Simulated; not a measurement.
System: CrFeCoNi.

Space group Pm; spin-polarised. Net moment 2.4 μB in the 8-atom cell of the calculation; not all magnetic orders were tried. The cell comes from a database of computed structures, not from a measurement.

Input file:

```
crystal:
  lattice:
    - [4.37047, 0.0, 0.0]
    - [0.0, 4.012566, 0.0]
    - [-0.032491, 0.0, 5.040126]
  atoms:
    - { symbol: Cr, position: [0.302737, 0.0, 0.373724], spin: -3.0 }
    - { symbol: Cr, position: [0.629626, 0.5, 0.876125], spin: -3.0 }
    - { symbol: Fe, position: [0.136183, 0.5, 0.618006], spin: 4.0 }
    - { symbol: Fe, position: [0.79351, 0.0, 0.623286], spin: 4.0 }
    - { symbol: Co, position: [0.63743, 0.5, 0.369153], spin: 3.0 }
    - { symbol: Co, position: [0.130749, 0.5, 0.120053], spin: 3.0 }
    - { symbol: Ni, position: [0.802215, 0.0, 0.125789] }
    - { symbol: Ni, position: [0.296887, 0.0, 0.87595] }
magnetization:
  spin_polarized: true
basis:
  ecutwfc: 420
  fft_grid_basis: typed
kpoints:
  mp_grid: { grid: [8, 8, 8] }
hamiltonian:
  xc: pbe
  pseudopotentials: { kind: paw }
scf:
  occupations: { method: gaussian, width: 0.05 }
output:
  forces: true
  stress: true
  eigenvalues: true
  bader: true
  write_density: true
  volumetric_format: npy
  populations: true
  elf: true
```

Command:

```sh
dft run input.yaml --threads 2 --pin off --max-ram 4096MiB --backend cpu --events-out ev --progress --plain --runs-dir out
```

The picture shows the conventional cell of the magnetic structure (a = 4.37 Å, b = 4.01 Å, c = 5.04 Å, α = 90.00°, β = 90.37°, γ = 90.00°).

Theory: DFT PBE, scalar-relativistic, plane waves, PAW.

Question: What will a map of ρ − Σ ρ(atoms) show?

Answer: Co–Ni (2.46 Å): Δρ is +0.018 e/Å³ at the midpoint.
Cr–Fe (2.47 Å): Δρ is +0.06 e/Å³ at the midpoint.
Co–Fe (2.47 Å): Δρ is +0.03 e/Å³ at the midpoint.
Cr–Ni (2.48 Å): Δρ is +0.03 e/Å³ at the midpoint.
Over the whole cell, outside the masked cores, the largest gain lies at the edge of the masked core of Fe, and the largest loss lies at the edge of the masked core of Cr.
The rearranged charge, half the integral of |Δρ|, is about 0.17 e an atom.
Bader charges: Cr +0.65, Fe −0.04, Co −0.26 and Ni −0.35 e. Among metals such charges hang on how the charge between the atoms is shared out.

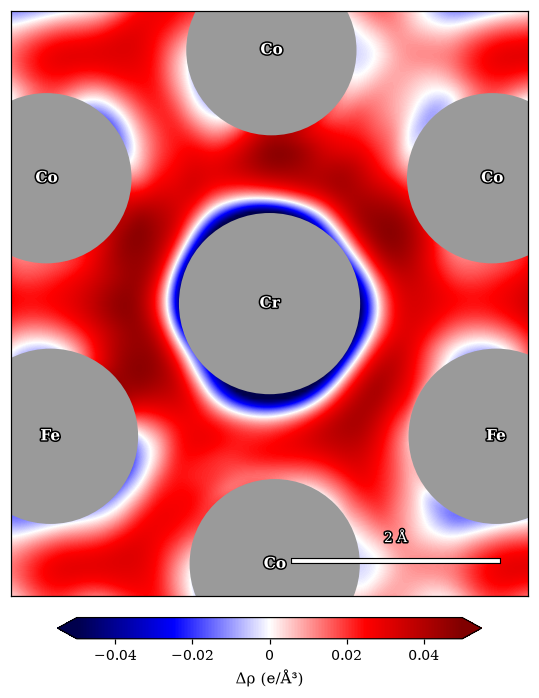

Computed deformation density: a map on the (010) plane of the conventional cell of the magnetic structure, with grey discs over the atomic cores.

Cores are masked to 0.9 Å (Cr), 0.9 Å (Fe), 0.8 Å (Co) and 0.8 Å (Ni).

In a PAW calculation such maps are meaningful between the atoms, not at the nuclei.

Cost: the run behind this (8 atoms in its input) needed 15 min (wall time) on 2 threads of Arm Neoverse N1, with a peak memory of 2.1 GiB. The host was shared with other jobs. The program was a development build.
